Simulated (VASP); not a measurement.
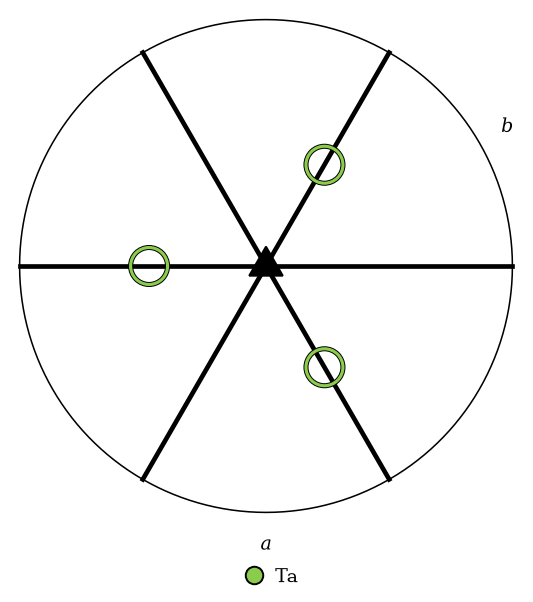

Directions from one sulfur atom at (1/3, 2/3, 0.378) to its bonded neighbours, in stereographic projection down c (filled: above the plane of the page or in it, open: below). Crystal: TaS2, coordinates from a relaxation with VASP Kohn-Sham DFT of a periodic cell, PBE with rVV10, VASP PAW PBE potentials, recommended (VASP). The drawing is computed from the coordinates (standard cell, symmetry found to 0.002 Å).

Neighbours are counted up to 3.17 Å for Ta. The symmetry elements of the site are drawn in: heavy lines are mirror planes (a heavy rim: a mirror in the plane of the page); lens, triangle, square and hexagon are 2-, 3-, 4- and 6-fold axes, a lens in an open square is −4, a triangle in an open hexagon −6; thin dashed diameters join the ends of axes that lie in the page; a small open circle marks inversion.

```cif
data_structure
_symmetry_space_group_name_H-M 'P 1'
_symmetry_Int_Tables_number 1
_cell_length_a 3.3254
_cell_length_b 3.3254
_cell_length_c 12.2780
_cell_angle_alpha 90.000
_cell_angle_beta 90.000
_cell_angle_gamma 120.000
_cell_volume 117.58
loop_
_atom_site_label
_atom_site_type_symbol
_atom_site_fract_x
_atom_site_fract_y
_atom_site_fract_z
_atom_site_occupancy
Ta1 Ta 0.00000 0.00000 0.75000 1
Ta2 Ta 0.00000 0.00000 0.25000 1
S1 S 0.33333 0.66667 0.37767 1
S2 S 0.66667 0.33333 0.87767 1
S3 S 0.66667 0.33333 0.62233 1
S4 S 0.33333 0.66667 0.12233 1
```

**How many neighbours are there, and at what angles?**

3: 3 Ta at 2.48 Å. Angles between bonds: 84° (3×).

**What is the site's symmetry in the crystal?**

Point group 3m (C3v), order 6: one threefold axis, three mirror planes. In P6_3/mmc, No. 194 this is Wyckoff position 4f.

Time and hardware: the VASP run behind this (6 atoms in its input) took 26 min (wall time) on one MPI rank of Intel Xeon Platinum 8559C (Emerald Rapids). The command was `mpirun -np 1 vasp_std > vasp.out`. The host was shared with other jobs, which can slow a run.
